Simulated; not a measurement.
```xyz
8
Lattice="4.5485 0.0000 0.0000 0.0000 0.0000 -4.5485 0.0000 4.5485 0.0000" Properties=species:S:1:pos:R:3 pbc="T T T"
Ga    2.2742    0.0000   -2.2742
Ga    0.0000    2.2742   -2.2742
Ga    0.0000    0.0000    0.0000
Ga    2.2742    2.2742    0.0000
N     3.4114    1.1371   -3.4114
N     1.1371    3.4114   -3.4114
N     1.1371    1.1371   -1.1371
N     3.4114    3.4114   -1.1371
```

Space group F-43m; a cell that goes back to a database of computed crystals (as listed there, or changed since), not necessarily the ambient phase.

The calculation used an electronic-structure code, DFT PBE, spin-orbit coupling, plane waves, PAW.

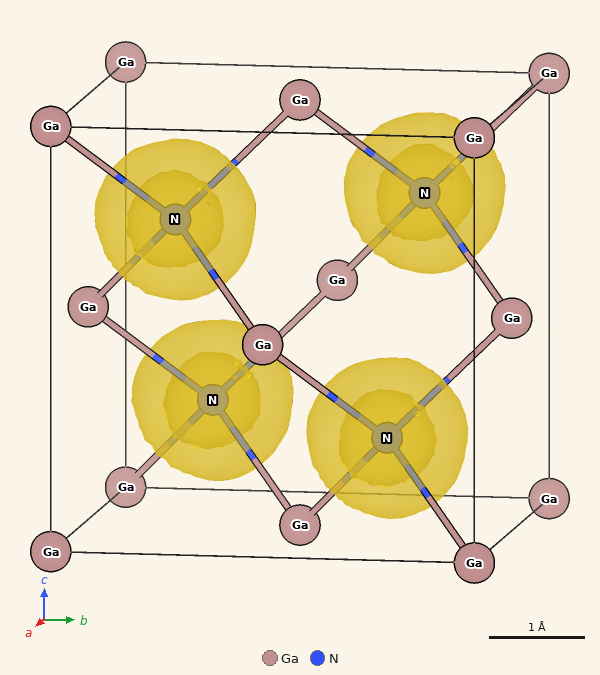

GaN. Isosurface of the electron localisation function at 0.75 (yellow), seen slightly off an axis. Only the valence region is drawn (cores and ρ < 0.01 e/Å³ removed). Sticks mark near contacts.

Describe the localisation domains.

The ELF exceeds this value in four regions wrapped around N (the valence shell of each), counted in one cell of 8 atoms. Regions shared between cells count once. Along the contacts the grid gives the following. Ga–N (1.97 Å): the ELF peaks at about 0.85 in the valence shell of N, 0.7 Å from its nucleus, and is about 0.45 at the midpoint.

Does the calculation give a band gap?

It is gapped, with a Kohn–Sham gap of 1.5 eV on the k-point mesh (the band edges may lie off the mesh, which would make the gap smaller).

The PBE single point with spin-orbit coupling behind this (2 atoms in its input) took 12 s of wall time on one thread of Intel Xeon Platinum 8259CL (Skylake/Cascade Lake). The command was `dft run input.yaml --threads 1 --pin off --max-ram 2560MiB --backend cpu --events-out ev --progress --plain --runs-dir out`. The host was shared, so the time is rough. The program was a development build.
